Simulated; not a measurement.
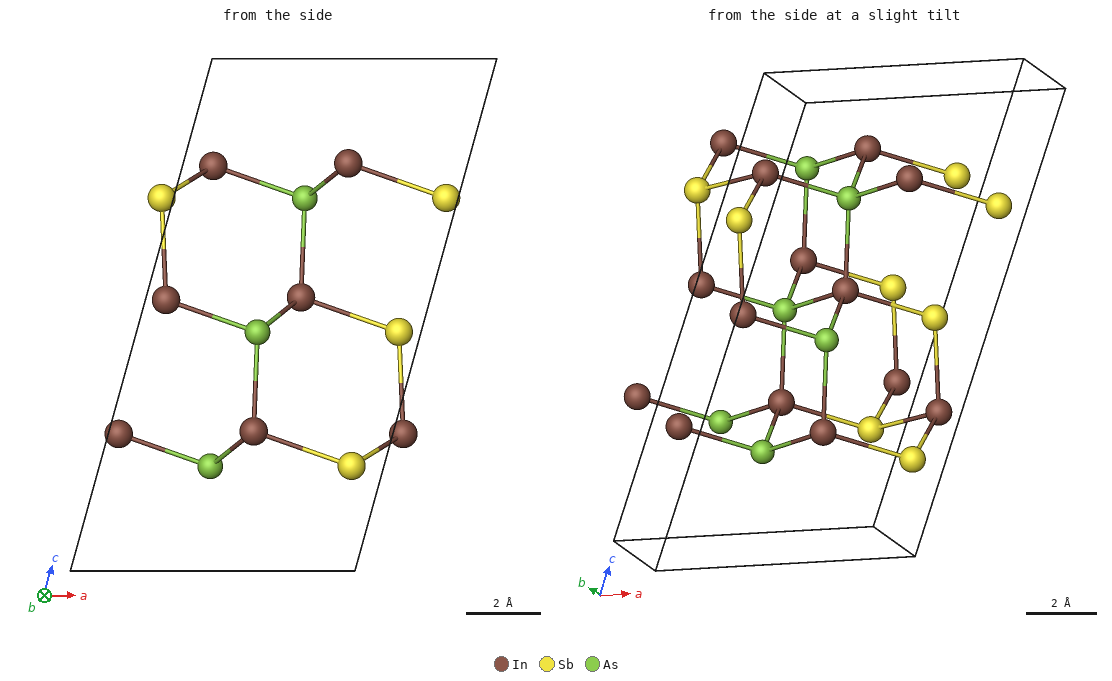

A ball-and-stick picture of a periodic slab, seen from the side and from the side at a slight tilt. The surface normal points up in side views; the box is the simulation cell. 1×2 cells are drawn in the plane, with atoms at the edges repeated.

The cell holds 6 In, 3 Sb, 3 As.

With which atoms do the two faces end?

Answer. The top face ends in In, the bottom face in As and Sb. The faces differ, so the slab can carry a dipole.

What is the thickness of the slab?

Answer. About 8 Å from the lowest to the highest atom, with about 6 Å of vacuum to the next image.

What is the order of the atomic planes, starting from the top?

Answer. Six planes: In / SbAs / In / SbAs / In / SbAs.

Provenance: a structure listed in the Materials Project. The crystal was then opened or pressed together across a cut. It was run through an electronic-structure code as a DFT input.

At this level of theory the run's own cell isn't at rest (forces up to 0.7 eV/Å), so its distances can differ from those at equilibrium, the more so the softer the solid.

Time and hardware: the PBEsol single point behind this (12 atoms in its input) took 3.6 min on 2 threads of AMD EPYC 9R45 (Zen 5), with a peak memory of 4.4 GiB. Launch command: `dft run input.yaml --threads 2 --pin off --max-ram 5120MiB --backend cpu --events-out ev --progress --plain --runs-dir out`. The host was shared, and the program was a development build.
